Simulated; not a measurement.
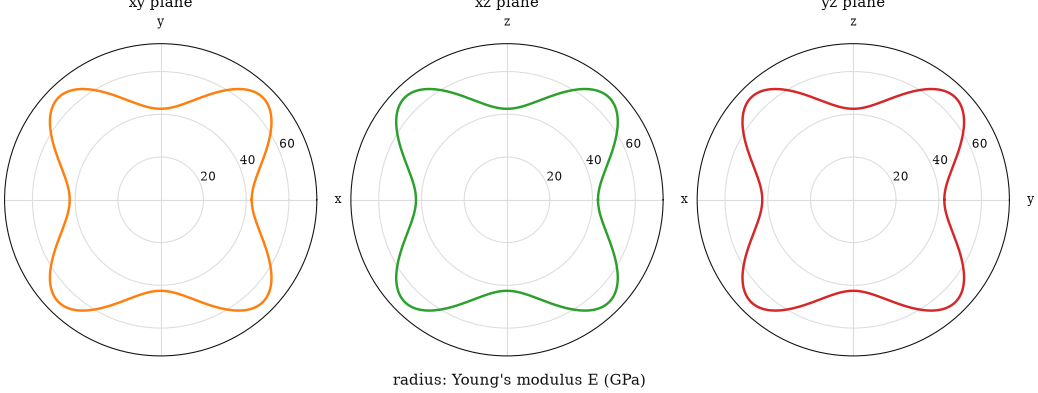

The plot gives the computed Young's modulus as a function of direction in the xy, xz and yz planes for Ga₂Pt, space group Fm-3m (No. 225).

Starting cell:
```yaml
crystal:
  lattice:
    - [0.00000, 2.92227, 2.92227]
    - [2.92227, 0.00000, 2.92227]
    - [2.92227, 2.92227, 0.00000]
  atoms:
    - { symbol: Ga, position: [0.25000, 0.25000, 0.25000] }
    - { symbol: Ga, position: [0.75000, 0.75000, 0.75000] }
    - { symbol: Pt, position: [0.00000, 0.00000, 0.00000] }
```

How it was computed, with an electronic-structure code: elastic stress-strain coefficients at zero temperature from small strains of the given cell, Voigt order xx yy zz yz xz xy, Cartesian axes of the cell vectors; plane waves with PAW datasets, Γ-centred k mesh. Level: LDA, no spin polarisation.

```tsv
setting	value
wave cutoff	420 eV
k mesh	12×12×12
occupations	Fermi–Dirac
smearing width	0.15 eV
ions	relaxed
strain amplitude	0.005
```

This calculation gives: bulk modulus 149.9 GPa, shear modulus 22.4 GPa, least Young's modulus over all directions 42.6 GPa and largest 84.1 GPa.

Now the cell is compressed by 2.5 % in volume, to 16.22 Å³/atom. How do these quantities change?

The bulk modulus rises from 149.9 to 171.0 GPa (+14 %), the shear modulus falls from 22.4 to 21.5 GPa (−4.0 %), the least Young's modulus over all directions falls from 42.6 to 40.6 GPa (−4.7 %) and the largest falls from 84.1 to 82.1 GPa (−2.4 %). The shift of the bulk modulus amounts to a pressure derivative K′ = −d ln K/d ln V of 5.26.

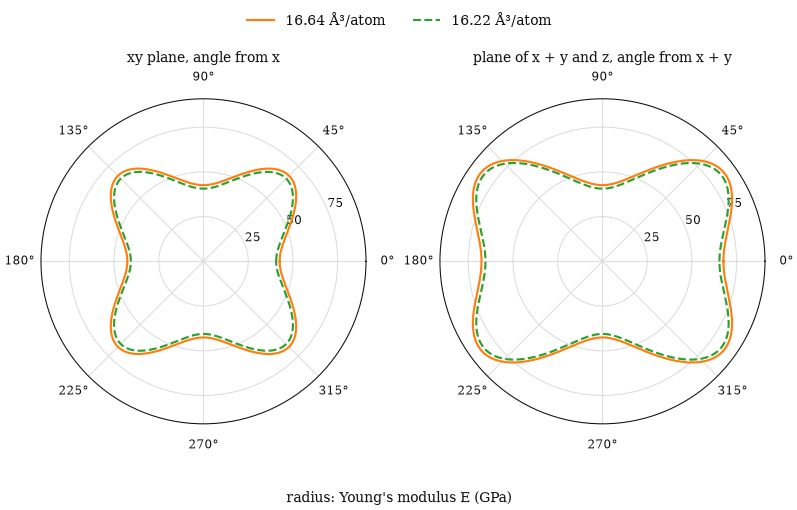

The two results together.

For both, limits of the calculation: metal sensitive to the k mesh.

Cost: of two timed runs behind this (LDA elastic-constant; inputs of 3 atoms), the shorter took 1.9 min of wall time and the longer 2.1 min, on one thread of Arm Neoverse V2. Launch command: `dft run input.yaml --threads 1 --pin off --max-ram 3072MiB --backend cpu --events-out ev --progress --plain --runs-dir out`. The hosts were shared, so the times are rough. The program was a development build.
